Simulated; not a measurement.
# W2C: structure and electronic properties, part 2 of 2

Aim: for W2C, relax cell and atoms and repeat the electronic structure at other levels of theory.

unnamed code; DFT PBE, scalar-relativistic, plane waves, PAW. Earlier steps stand in the parts before. Steps at another level of theory say so in their titles or inputs.

### 4 Variant: occupations.method fermi_dirac, occupations.width 0.001, n_extra_bands 16

input.yaml

```yaml
crystal:
  lattice:
    - [3.061122648, 0.0, 0.0]
    - [-1.530561324, 2.6510099772, 0.0]
    - [0.0, 0.0, 4.678254721]
  atoms:
    - { symbol: W, position: [0.3333333333, 0.6666666667, 0.7463817187] }
    - { symbol: W, position: [0.6666666667, 0.3333333333, 0.2536182813] }
    - { symbol: C, position: [0.0, 0.0, 0.0] }
basis:
  ecutwfc: 420
kpoints:
  mp_grid: { grid: [18, 18, 10] }
hamiltonian:
  xc: pbe
scf:
  occupations: { method: fermi_dirac, width: 0.001 }
  n_extra_bands: 16
output:
  forces: true
  eigenvalues: true
  stress: true
```

The run is started by

```
$ dft run input.yaml --threads 2 --pin off --max-ram 5120MiB --backend cpu --events-out ev --progress --plain --runs-dir out
```

Output, cut to the lines that bear on the results:

```text
Warning: RAYON_NUM_THREADS=2 ignored (pool sized by the plan → 2); use --threads N
scf.n_extra_bands = 16 over 16 filled bands (N_el = 32.0): the run solves 32 bands
[...]
Pseudopotentials: kind: paw
Pseudopotential: W, paw, valence charge 14, recommended cutoff 420 eV (normal), W.paw
Pseudopotential: C, paw, valence charge 4, recommended cutoff 420 eV (normal), C.paw
Functional definition: PBE
[...]
Crystal: 3 atoms, lattice volume = 37.964 Å³
Basis set: ecut = 420 eV, 735 PW (Γ), exchange–correlation on 48×48×64 points (8 copies of the dense FFT grid, shifted against one another)
Bands: 32, of which v1, the nominal top of the filled ones, is band 16 counted from 1 (15 counted from 0)
Symmetry: 12 space group operations
Space group: P-3m1 (ITA 164), of the structure as read, at distance tolerance 3.4e-5 Å
k-points: 330 of 3240
[...]
SCF iter   1: F=—  HF=-21020.467154 eV  |F-HF|=—  |Δ(HF+E_count)|=         —  Δρ=5.68e-3  dr2=6.96e-3  ethr=1.77e-3  ⟨swp⟩=6.1  Hψ=49788  notcnv=0  defer=314
[...]
SCF iter   6: F=-21020.467520 eV  HF=-21020.467520 eV  |F-HF|=2.42e-9  |Δ(HF+E_count)|=   1.62e-7  Δρ=4.21e-6  dr2=1.37e-9  ethr=3.13e-10  ⟨swp⟩=8.8  Hψ=47560  notcnv=0
[...]
SCF converged after 6 iterations
Free energy (F): -21020.467520 eV
[...]
E sigma→0 (E₀):  -21020.467512 eV
Entropy (-TS):   -0.000016 eV (-0.005 meV/atom)
Fermi energy:    21.495557 eV
[...]
--- Forces (eV/Å), atoms counted from 1 ---
  atom   1  W      0.00000000    -0.00000000    -0.00920205
  atom   2  W      0.00000000     0.00000000     0.00920205
  atom   3  C     -0.00000000     0.00000000     0.00000000
[...]
--- Stress (GPa, compression-positive) ---
       -0.098172       0.000000       0.000000
        0.000000      -0.098172       0.000000
        0.000000       0.000000       0.095123
  P = ⅓ Tr σ = -0.0337 GPa (-0.337 kbar)
--- Band table (eV; the first three rows and the last of 330) ---
[...]
```

It took 4.6 s on 2 threads of Intel Xeon Platinum 8488C (Sapphire Rapids), shared host; peak memory 0.62 GiB.

```csv
run,ending,energy change,pressure (GPa),gap (eV),force (eV/Å),cycles,time
step 3,converged,0,0.0,0.00,0.00,-,28 s
variant,converged,0.0 meV/atom (σ→0),0.0,0.00,0.01,6,4.6 s
```

Changing the smearing and band count hardly moves the energy: 0.0 meV/atom.

### 5 The same geometry with HSE06

input.yaml

```yaml
crystal:
  lattice:
    - [3.061122648, 0.0, 0.0]
    - [-1.530561324, 2.6510099772, 0.0]
    - [0.0, 0.0, 4.678254721]
  atoms:
    - { symbol: W, position: [0.3333333333, 0.6666666667, 0.7463817187] }
    - { symbol: W, position: [0.6666666667, 0.3333333333, 0.2536182813] }
    - { symbol: C, position: [0.0, 0.0, 0.0] }
basis:
  ecutwfc: 420
kpoints:
  mp_grid: { grid: [12, 12, 6] }
  band_path:
    path:
      - [[0.0, 0.0, 0.0], [0.5, 0.0, 0.0], [0.33333333, 0.33333333, 0.0], [0.0, 0.0, 0.0], [0.0, 0.0, 0.5], [0.5, 0.0, 0.5], [0.33333333, 0.33333333, 0.5], [0.0, 0.0, 0.5]]
      - [[0.5, 0.0, 0.5], [0.5, 0.0, 0.0]]
      - [[0.33333333, 0.33333333, 0.5], [0.33333333, 0.33333333, 0.0]]
    npoints: 4
hamiltonian:
  xc: hse06
scf:
  occupations: { method: gaussian, width: 0.1 }
output:
  forces: true
  stress: true
  eigenvalues: true
  populations: true
  dos: { projected: true, de: 0.02 }
  bader: false
  write_density: true
  write_potential: true
  elf: true
  volumetric_format: npy
```

The run is started by

```
$ dft run input.yaml --threads 2 --pin off --max-ram 5120MiB --backend cpu --events-out ev --progress --plain --runs-dir out
```

Output:

```text
Warning: output.stress: scf.convergence.dr2_threshold = 1e-7 eV (the SCF's general default) is looser than the 3e-10 eV advised for a printed stress (1e-10 eV for each atom of the cell: 3). What an SCF threshold leaves in a stress goes as its square root, and in the free energy as the threshold itself, and one threshold admits the most on a small cell: of the crystals measured, under no hybrid functional and no lock of the moments, on runs that ended without the residual-converged pass, on stresses that held no estimate of that error, the worst erred by over 100 MPa in a component at 1e-7 eV an atom and by under 5 at 1e-10. Set scf.convergence.dr2_threshold to 3e-10 eV or tighter. The threshold is an SCF's pass mark: one that does not reach it within its budget of iterations ends unconverged, or closes short of it on a stop that the run arms, and scf.convergence.dr2_threshold's page says what that costs each kind of run
Warning: output.stress: scf.exx.energy_threshold = 1e-6 eV is looser than the 3e-8 eV advised for a stress under a hybrid functional (1e-8 eV for each atom of the cell: 3). Every SCF of the exchange loop can meet its threshold on dr2 while the loop round them stops early: no threshold on dr2 bounds what that leaves in the stress. Set scf.exx.energy_threshold to 3e-8 eV or tighter. The threshold is the loop's pass mark: a loop that does not reach it within its budget of cycles ends unconverged, and scf.exx.energy_threshold's page has the law
Warning: RAYON_NUM_THREADS=2 ignored (pool sized by the plan → 2); use --threads N
Engine: dft, x86_64-unknown-linux-gnu
Pseudopotentials: kind: paw
Pseudopotential: W, paw, valence charge 14, recommended cutoff 420 eV (normal), W.paw
Pseudopotential: C, paw, valence charge 4, recommended cutoff 420 eV (normal), C.paw
Functional definition: HSE06
  parameter a = 0.25
  parameter omega = 0.11/bohr
  exchange = pbe_x - a*pbe_x_sr(omega) + a*exact_x_sr(omega)
  correlation = pbe_c
Crystal: 3 atoms, lattice volume = 37.964 Å³
Basis set: ecut = 420 eV, 735 PW (Γ), exchange–correlation on 48×48×64 points (8 copies of the dense FFT grid, shifted against one another)
Bands: 20, of which v1, the nominal top of the filled ones, is band 16 counted from 1 (15 counted from 0)
Symmetry: 12 space group operations
Space group: P-3m1 (ITA 164), of the structure as read, at distance tolerance 3.4e-5 Å
k-points: 100 of 864
Non-local potential: W, projectors of the file, l = 0: 3, l = 1: 2, l = 2: 2, l = 3: 1
Non-local potential: C, projectors of the file, l = 0: 2, l = 1: 2, l = 2: 1
PAW form: soft (Blöchl's): semilocal exchange-correlation on the pseudo side does not see the compensation charge
PAW frozen core: W, regenerated for the run's functional, and the local potential with it (the file was generated under x = pbe(κ = 0.804, μ = 0.2195149727645171), c = pbe(β = 0.06672455060314922))
PAW frozen core: C, regenerated for the run's functional, and the local potential with it (the file was generated under x = pbe(κ = 0.804, μ = 0.2195149727645171), c = pbe(β = 0.06672455060314922))
PAW one-centre angular grid: W, 590 points (default); XC on 64 Gauss nodes
PAW one-centre angular grid: C, 110 points (default); XC on 64 Gauss nodes
Initial density: superposition of atomic densities (neutral atoms: chi_scale 0, normalization atom), corrected by the library's trained network
Initial wavefunctions: pseudopotential atomic-orbital guess
Functional: x = pbe(κ = 0.804, μ = 0.2195149727645171), c = pbe(β = 0.06672455060314922), warm-up for x = pbe(κ = 0.804, μ = 0.2195149727645171) + 0.25 (exact − pbe) at short range (hse, ω = 0.20786987370883472 Å⁻¹), c = pbe(β = 0.06672455060314922); HSE06 as pw.x's `hse` composes it (authors' and Libxc's form: `xc: wpbeh`)
SCF iter   1: F=—  HF=-21020.465942 eV  |F-HF|=—  |Δ(HF+E_count)|=         —  Δρ=6.76e-3  dr2=1.31e-2  ethr=1.77e-3  ⟨swp⟩=4.6  Hψ=7691  notcnv=0
preconditioner: auto → none  [metal: Δε(μ)=0.022 eV  Ē_g=7.304 eV  σ=0.100 eV  W_gap=0.13  n_scr=8 (ndim 8)  ℏωp=24.1 eV  f_vac=0.000  D(μ)=1.40/eV (n_scr^D=8)  sad-step TF]
SCF iter   2: F=—  HF=-21020.463854 eV  |F-HF|=—  |Δ(HF+E_count)|=   2.09e-3  Δρ=3.89e-3  dr2=4.87e-3  ethr=4.08e-5  ⟨swp⟩=2.7  Hψ=3740  notcnv=0
SCF iter   3: F=—  HF=-21020.463394 eV  |F-HF|=—  |Δ(HF+E_count)|=   4.59e-4  Δρ=1.05e-3  dr2=1.04e-3  ethr=1.52e-5  ⟨swp⟩=3.9  Hψ=5284  notcnv=0
iter 4 solved again at ethr=1.11e-7 eV; its pass at ethr=3.26e-6 eV (dr2=3.55e-5 eV) is discarded
SCF iter   4: F=—  HF=-21020.463176 eV  |F-HF|=—  |Δ(HF+E_count)|=   2.18e-4  Δρ=3.44e-4  dr2=3.45e-5  ethr=1.11e-7  ⟨swp⟩=2.5  Hψ=8124  notcnv=0
SCF iter   5: F=—  HF=-21020.463177 eV  |F-HF|=—  |Δ(HF+E_count)|=   7.08e-7  Δρ=1.55e-4  dr2=1.59e-5  ethr=1.08e-7  ⟨swp⟩=4.0  Hψ=5121  notcnv=0
SCF iter   6: F=—  HF=-21020.463172 eV  |F-HF|=—  |Δ(HF+E_count)|=   4.67e-6  Δρ=5.17e-5  dr2=1.23e-6  ethr=4.98e-8  ⟨swp⟩=3.0  Hψ=4412  notcnv=0
SCF iter   7: F=—  HF=-21020.463172 eV  |F-HF|=—  |Δ(HF+E_count)|=   2.85e-7  Δρ=3.87e-6  dr2=5.08e-9  ethr=3.83e-9  ⟨swp⟩=3.5  Hψ=4526  notcnv=0
SCF iter   8: F=-21020.463172 eV  HF=-21020.463172 eV  |F-HF|=5.13e-10  |Δ(HF+E_count)|=   1.52e-9  Δρ=1.51e-6  dr2=7.19e-10  ethr=1.59e-11  ⟨swp⟩=3.4  Hψ=5281  notcnv=0
SCF 1 converged in 8 iterations: F = -21020.463172 eV  dr2 = 7.19e-10
Initial density: handed on by an earlier stage of this run
Initial wavefunctions: those handed on with the density
Functional: x = pbe(κ = 0.804, μ = 0.2195149727645171) + 0.25 (exact − pbe) at short range (hse, ω = 0.20786987370883472 Å⁻¹), c = pbe(β = 0.06672455060314922); HSE06 as pw.x's `hse` composes it (authors' and Libxc's form: `xc: wpbeh`)
Exchange kernel: α = 0.2500, screened, ω = 0.2079 Å⁻¹, Wigner–Seitz truncation, v(0) = 1046.9286 eV·Å³, q-mesh 12×12×6, nearest image of the exchange supercell L = 28.07 Å, pair-density grid 15×15×24, without the augmentation charges, whose exchange is taken in its separable form by FFT convolution over the k-point mesh (sized by the pseudopotential files, 18×18×32 at the most), smooth part of the exact exchange by density-matrix convolution
Frozen-core exchange: fock
iter 1 solved again at ethr=6.77e-5 eV; its pass at ethr=1.00e-1 eV (dr2=2.17e-2 eV) is discarded
SCF iter   1: F=—  HF=-21022.226971 eV  |F-HF|=—  |Δ(HF+E_count)|=         —  Δρ=8.56e-3  dr2=2.70e-2  ethr=6.77e-5  ⟨swp⟩=3.9  Hψ=9313  notcnv=0
preconditioner: auto → none  [metal: Δε(μ)=0.049 eV  Ē_g=8.494 eV  σ=0.100 eV  W_gap=0.26  n_scr=8 (ndim 8)  ℏωp=24.1 eV  f_vac=0.000  D(μ)=0.95/eV (n_scr^D=2)]
SCF iter   2: F=—  HF=-21022.214804 eV  |F-HF|=—  |Δ(HF+E_count)|=   1.22e-2  Δρ=2.39e-3  dr2=2.17e-3  ethr=6.77e-5  ⟨swp⟩=3.0  Hψ=5025  notcnv=0
SCF iter   3: F=—  HF=-21022.220909 eV  |F-HF|=—  |Δ(HF+E_count)|=   6.11e-3  Δρ=1.58e-3  dr2=1.03e-3  ethr=4.79e-6  ⟨swp⟩=4.0  Hψ=5322  notcnv=0
SCF iter   4: F=—  HF=-21022.220645 eV  |F-HF|=—  |Δ(HF+E_count)|=   2.64e-4  Δρ=5.87e-4  dr2=2.84e-4  ethr=3.14e-6  ⟨swp⟩=3.1  Hψ=4495  notcnv=0
SCF iter   5: F=—  HF=-21022.220580 eV  |F-HF|=—  |Δ(HF+E_count)|=   6.45e-5  Δρ=3.03e-4  dr2=3.35e-5  ethr=8.07e-7  ⟨swp⟩=3.1  Hψ=4449  notcnv=0
SCF iter   6: F=—  HF=-21022.220788 eV  |F-HF|=—  |Δ(HF+E_count)|=   2.08e-4  Δρ=2.21e-4  dr2=1.87e-5  ethr=3.79e-8  ⟨swp⟩=4.7  Hψ=6108  notcnv=0
SCF iter   7: F=-21022.220783 eV  HF=-21022.220783 eV  |F-HF|=3.44e-7  |Δ(HF+E_count)|=   5.58e-6  Δρ=4.78e-5  dr2=1.05e-6  ethr=3.79e-8  ⟨swp⟩=3.0  Hψ=4339  notcnv=0
SCF 2 stopped early in 7 iterations: F = -21022.220783 eV  dr2 = 1.05e-6
  Residual-converged pass: ⟨swp⟩=4.0  Hψ=5617  notcnv=0  max |occ|·‖R‖ = 6.5e-6 eV (tolerance 6.7e-6 eV)  dr2=1.04e-6  dr2_onsite=2.41e-8  max |Δocc| = 1.8e-8
hybrid outer 1: dexx = +7.838e-3 eV, tail = 1.83e-5 eV
Exchange kernel: α = 0.2500, screened, ω = 0.2079 Å⁻¹, Wigner–Seitz truncation, v(0) = 1046.9286 eV·Å³, q-mesh 12×12×6, nearest image of the exchange supercell L = 28.07 Å, pair-density grid 15×15×24, without the augmentation charges, whose exchange is taken in its separable form by FFT convolution over the k-point mesh (sized by the pseudopotential files, 18×18×32 at the most), smooth part of the exact exchange by density-matrix convolution
Frozen-core exchange: fock
SCF iter   1: F=—  HF=-21022.220828 eV  |F-HF|=—  |Δ(HF+E_count)|=         —  Δρ=8.43e-5  dr2=1.60e-6  ethr=2.85e-7  ⟨swp⟩=4.2  Hψ=5148  notcnv=0
preconditioner: auto → none  [metal: Δε(μ)=0.065 eV  Ē_g=8.472 eV  σ=0.100 eV  W_gap=0.35  n_scr=8 (ndim 8)  ℏωp=24.1 eV  f_vac=0.000  D(μ)=0.91/eV (n_scr^D=2)]
SCF iter   2: F=—  HF=-21022.220827 eV  |F-HF|=—  |Δ(HF+E_count)|=   5.22e-7  Δρ=3.03e-5  dr2=3.14e-7  ethr=3.83e-9  ⟨swp⟩=3.0  Hψ=4992  notcnv=0
SCF iter   3: F=—  HF=-21022.220828 eV  |F-HF|=—  |Δ(HF+E_count)|=   1.45e-6  Δρ=1.39e-5  dr2=5.73e-8  ethr=2.66e-10  ⟨swp⟩=4.4  Hψ=5528  notcnv=0
SCF iter   4: F=—  HF=-21022.220829 eV  |F-HF|=—  |Δ(HF+E_count)|=   1.70e-7  Δρ=6.31e-6  dr2=9.78e-9  ethr=6.11e-11  ⟨swp⟩=4.2  Hψ=5253  notcnv=0
SCF iter   5: F=—  HF=-21022.220829 eV  |F-HF|=—  |Δ(HF+E_count)|=   2.19e-8  Δρ=2.61e-6  dr2=1.45e-9  ethr=1.48e-11  ⟨swp⟩=4.2  Hψ=4929  notcnv=0
SCF iter   6: F=-21022.220829 eV  HF=-21022.220829 eV  |F-HF|=4.00e-11  |Δ(HF+E_count)|=   2.92e-9  Δρ=1.00e-6  dr2=1.36e-10  ethr=2.64e-12  ⟨swp⟩=4.2  Hψ=4665  notcnv=0
SCF 3 converged in 6 iterations: F = -21022.220829 eV  dr2 = 1.36e-10
  Residual-converged pass: ⟨swp⟩=3.0  Hψ=4159  notcnv=0  max |occ|·‖R‖ = 2.7e-7 eV (tolerance 2.7e-7 eV)  dr2=1.36e-10  dr2_onsite=9.51e-12  max |Δocc| = 3.9e-12
hybrid outer 2: dexx = +2.696e-6 eV, tail = 9.71e-9 eV, Δε = 1.70e-3 eV (about 3.79e-5 eV left of the loop's levels), ΔF = 3.34e-3 eV/Å (tail 4.60e-4)
NSCF: frozen V_eff on 39 k-points
hybrid SCF converged: 2 outer / 13 inner (+8 warm-up), last move |dexx| = 2.70e-6 eV, tail = 9.71e-9 eV
Stability not checked: this state was not tested for a lower state beside it, because the functional holds exact exchange (a hybrid, or Hartree-Fock), whose exchange loop this test does not read (fock_operator; see scf.lower_state_search)
Free energy (F): -21022.220829 eV
Frozen-core exchange: fock
Harris-Foulkes:  -21022.220829 eV  (|F-HF|=4.00e-11)
Internal energy: -21022.216264 eV  (E = F + TS)
E sigma→0 (E₀):  -21022.218546 eV
Entropy (-TS):   -0.004565 eV (-1.522 meV/atom)
Fermi energy:    21.588466 eV
--- Per-component energies (eV) ---
  E_band       = -229.576130
  E_kinetic    = 988.371375
  E_local      = -1342.765942  (includes V_loc(G=0)·N_el)
  E_nonlocal   = 27.926335
  E_hartree    = 475.778383
  E_xc         = -464.068323
  E_vxc        = -427.319541  (∫ρ·V_xc dr)
  E_exx        = -89.840882  (= α·E_x^exact, valence–valence)
  E_paw        = -17252.441134  (= ΣΔE_a)
  E_vpaw       = -247.662999  (= ΣTr[D̂ρ^β])
  E_aug_tail   = -0.000123  (compensation charges beyond the density's cutoff)
  E_ewald      = -3359.313056
  E_core_change = -5.862895  (= ΣΔE_core)
  E_smearing   = -0.004565  (= −TS)
  E_closure    = -0.000000  (closes the sum)
  Σ components = -21022.220829   (vs F -21022.220829, Δ=0.00e0)
--- Forces (eV/Å), atoms counted from 1 ---
  atom   1  W      0.00000000    -0.00000000     0.45731197
  atom   2  W      0.00000000     0.00000000    -0.45731197
  atom   3  C     -0.00000000     0.00000000     0.00000000
  max |Σ_I F_I| component: 3.70e-17 eV/Å
--- Stress (GPa, compression-positive) ---
       -7.987021       0.000000       0.000000
        0.000000      -7.987021       0.000000
        0.000000       0.000000      -9.601587
  P = ⅓ Tr σ = -8.5252 GPa (-85.252 kbar)
--- Band table (eV; the first three rows and the last of 100) ---
  k-point 0: bands = ["-57.3863", "-57.2926", "-20.7855", "-20.0444", "-20.0444", "-19.8910", "-19.8910", "-19.7139", "4.9183", "11.8462", "15.1899", "15.1899", "16.6859", "19.7494", "19.8967", "19.8967", "20.2411", "20.2411", "22.2750", "22.2750"]
  k-point 1: bands = ["-57.3801", "-57.2989", "-20.7184", "-20.0344", "-20.0344", "-19.9015", "-19.9015", "-19.7907", "5.0616", "11.6561", "15.0843", "15.0843", "16.8047", "19.3758", "19.5601", "19.5601", "20.6330", "20.6330", "22.8015", "22.8015"]
  k-point 2: bands = ["-57.3631", "-57.3160", "-20.5322", "-20.0071", "-20.0071", "-19.9961", "-19.9299", "-19.9299", "5.3754", "11.2367", "14.9018", "14.9018", "17.1934", "18.6607", "19.0215", "19.0215", "21.7480", "21.7480", "23.5225", "23.5225"]
  k-point 99: bands = ["-57.2987", "-57.2987", "-20.6027", "-20.6027", "-20.4138", "-20.3862", "-19.9024", "-19.9024", "7.1286", "13.0073", "13.0073", "14.8247", "17.9049", "18.1253", "18.1253", "21.0339", "22.2045", "22.2045", "25.4843", "25.4843"]
--- Löwdin populations: 3 sites ---
  site symbol       q [e]
     0      W     13.5128
     1      W     13.5128
     2      C      4.7391
  spilling = 0.007353 (of n_electrons = 32.000000)
```

Wall time 11 min (2 threads of Intel Xeon Platinum 8488C (Sapphire Rapids), shared host); peak memory 4.6 GiB.

By site:

```csv
atom,Löwdin electrons
W1,13.51
W2,13.51
C3,4.74
```

The Löwdin counts miss 0.24 of the 32 electrons, which the atomic orbitals do not span, so they are no charges.

bands.tsv at the labelled points (eV, zero at the Fermi level; the bands nearest the Fermi level):

| point | band 13 | band 14 | band 15 | band 16 | band 17 | band 18 | band 19 | band 20 |
| --- | --- | --- | --- | --- | --- | --- | --- | --- |
| Γ | -4.90 | -1.84 | -1.69 | -1.69 | -1.35 | -1.35 | 0.69 | 0.69 |
| M | -6.33 | -4.24 | -2.38 | 1.68 | 2.59 | 2.88 | 3.58 | 3.73 |
| K | -5.08 | -4.34 | -4.34 | 1.18 | 1.18 | 2.60 | 2.68 | 2.68 |
| Γ | -4.90 | -1.84 | -1.69 | -1.69 | -1.35 | -1.35 | 0.69 | 0.69 |
| A | -3.90 | -3.53 | -2.78 | -2.78 | 1.08 | 1.08 | 1.97 | 1.97 |
| L | -4.82 | -3.41 | -3.14 | -0.63 | 0.31 | 2.42 | 3.07 | 3.33 |
| H | -3.68 | -3.46 | -3.46 | -0.56 | 0.62 | 0.62 | 3.90 | 3.90 |
| A | -3.90 | -3.53 | -2.78 | -2.78 | 1.08 | 1.08 | 1.97 | 1.97 |
| L | -4.82 | -3.41 | -3.14 | -0.63 | 0.31 | 2.42 | 3.07 | 3.33 |
| M | -6.33 | -4.24 | -2.38 | 1.68 | 2.59 | 2.88 | 3.58 | 3.73 |
| H | -3.68 | -3.46 | -3.46 | -0.56 | 0.62 | 0.62 | 3.90 | 3.90 |
| K | -5.08 | -4.34 | -4.34 | 1.18 | 1.18 | 2.60 | 2.68 | 2.68 |

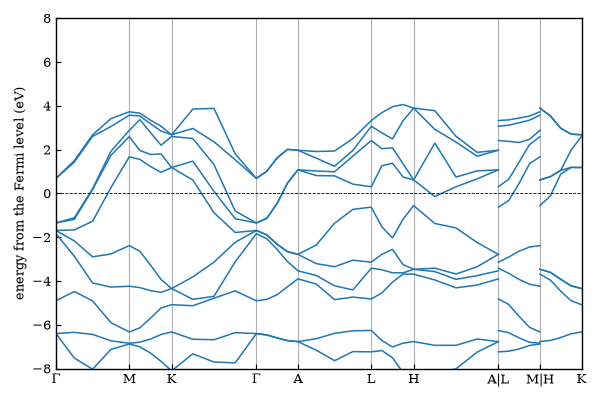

Bands along the path. Deeper bands lie below the window drawn.

States per cell in windows of 1 eV, from dos.tsv and pdos.tsv (zero at the Fermi level):

```csv
from,to,total,W 6s,W 5d,C 2p
-8,-7,1.81,0.10,0.79,0.86
-7,-6,2.05,0.01,0.99,1.01
-6,-5,0.71,0.03,0.64,0.02
-5,-4,2.36,0.26,1.82,0.13
-4,-3,1.93,0.14,1.52,0.15
-3,-2,1.10,0.09,0.87,0.07
-2,-1,0.89,0.01,0.83,0.04
-1,0,1.00,0.01,0.91,0.06
0,1,1.76,0.03,1.50,0.17
```

The solved bands begin to run out at 1.0 eV, so nothing above is shown.

A further 20 or so states lie below the table's range.

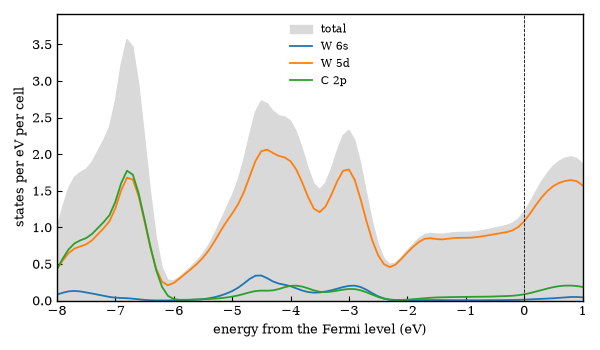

Total and projected density of states, smoothed over about 0.40 eV.

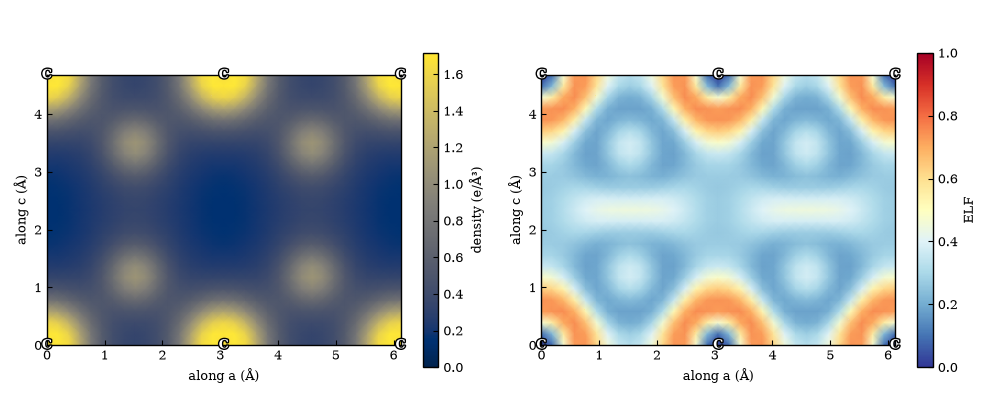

Density (left) and ELF (right) in a lattice plane of the grid's cell (edges 3.06 and 4.68 Å, at 0.000 of the third edge), which holds C. Only atoms in the plane are labelled. Both are smooth fields of the valence electrons: close to the nuclei they are not physical.

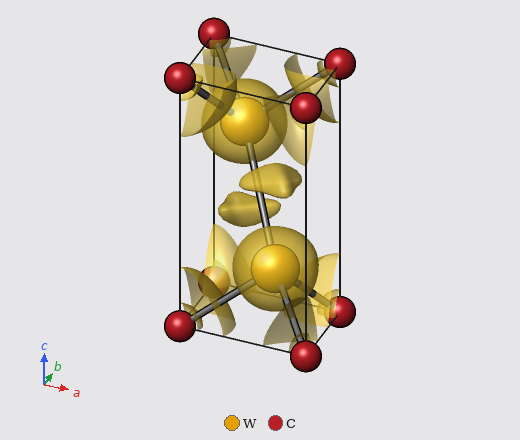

Surface of ELF = 0.54, drawn in one cell.

The highest ELF values outside the cores: 0.75 in the shell around C, 0.7 Å from C; 0.60 between the atoms, 1.7 Å from W.

### 6 Summary of results

The summary covers parts 1 to 2. Changes of volume or cell count from the first structure of part 1.

| quantity | value |
| --- | --- |
| relaxed cell | a = 3.061 Å, b = 3.061 Å, c = 4.678 Å, α = 90.00°, β = 90.00°, γ = 120.00° |
| space group (0.01 Å) | P-3m1 (No. 164) |
| volume | 12.65 Å³/atom |
| formation energy (elements from runs with the same settings, not shown) | +0.04 eV/atom |
| gap (HSE06) | none (metal) |
| states at the Fermi level (HSE06) | 1.14 per eV per cell |
| step 4, run with occupations.method fermi_dirac, occupations.width 0.001, n_extra_bands 16 (against step 3) | 0.0 meV/atom |

What this shows: The cell shrank by 0.6 % in volume on relaxing. Spin-orbit coupling is left out, which matters for the bands of W.
